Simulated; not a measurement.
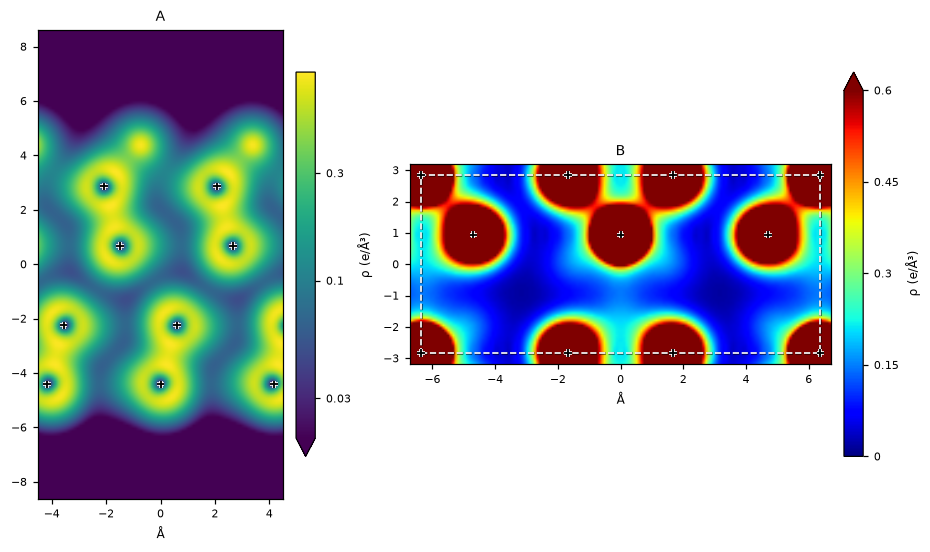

The valence electron density of 2 systems, each on a plane through atoms (crosses mark nuclei in the plane).

Level of theory: DFT PBE+D3(BJ), scalar-relativistic, plane waves, PAW.

System 1: CuP8 (slab), the (100) plane of the calculation cell, a cut from vacuum to vacuum. Computed without spin polarisation.

```
P Cu
1.0
     3.32252    0.00000    0.00000
     0.00000    4.16686    0.00000
     0.00000    0.00000   26.26412
P Cu
8 1
Cartesian
  1.6613 3.8673 8.5001
  0.0000 2.3830 8.5001
  1.6613 0.2996 10.6685
  0.0000 1.7838 10.6685
  0.0020 3.8768 13.5856
  1.6593 2.3734 13.5856
  0.0003 0.2962 15.7787
  1.6609 1.7872 15.7787
  0.8306 3.1251 17.3306
```

System 2: MoSe2, the (110) plane of the conventional cell. Space group P6₃/mmc; a structure from a database of computed crystals, not necessarily the ambient phase; computed without spin polarisation.

```cif
data_structure
_symmetry_space_group_name_H-M 'P 1'
_symmetry_Int_Tables_number 1
_cell_length_a 3.2766
_cell_length_b 3.2766
_cell_length_c 12.7398
_cell_angle_alpha 90.000
_cell_angle_beta 90.000
_cell_angle_gamma 120.000
_cell_volume 118.45
loop_
_atom_site_label
_atom_site_type_symbol
_atom_site_fract_x
_atom_site_fract_y
_atom_site_fract_z
_atom_site_occupancy
Mo1 Mo 0.66667 0.33333 0.25003 1
Mo2 Mo 0.33333 0.66667 0.74997 1
Se1 Se 0.33333 0.66667 0.38145 1
Se2 Se 0.66667 0.33333 0.88140 1
Se3 Se 0.33333 0.66667 0.11860 1
Se4 Se 0.66667 0.33333 0.61855 1
```

**Match each panel to its system.**

Panel A is system 1, CuP8: the plane holds P. P–P (2.25 Å): ρ is about 0.73 e/Å³ halfway. Panel B is system 2, MoSe2: the plane holds Mo and Se. Mo–Se (2.53 Å): ρ at the midpoint is about 0.53 e/Å³.

Wall time of the runs: PBE+D3(BJ) cell relaxation (6 atoms), 24 s on one thread of Intel Xeon Platinum 8259CL (Skylake/Cascade Lake); PBE+D3(BJ) relaxation (9 atoms), 13 min on one thread of Intel Xeon at 2.5 GHz (Skylake/Cascade Lake). Launch command: `dft run input.yaml --threads 1 --pin off --max-ram 2560MiB --backend cpu --events-out ev --progress --plain --runs-dir out`. This isn't a like-for-like benchmark. The hosts were shared, and the program was a development build.
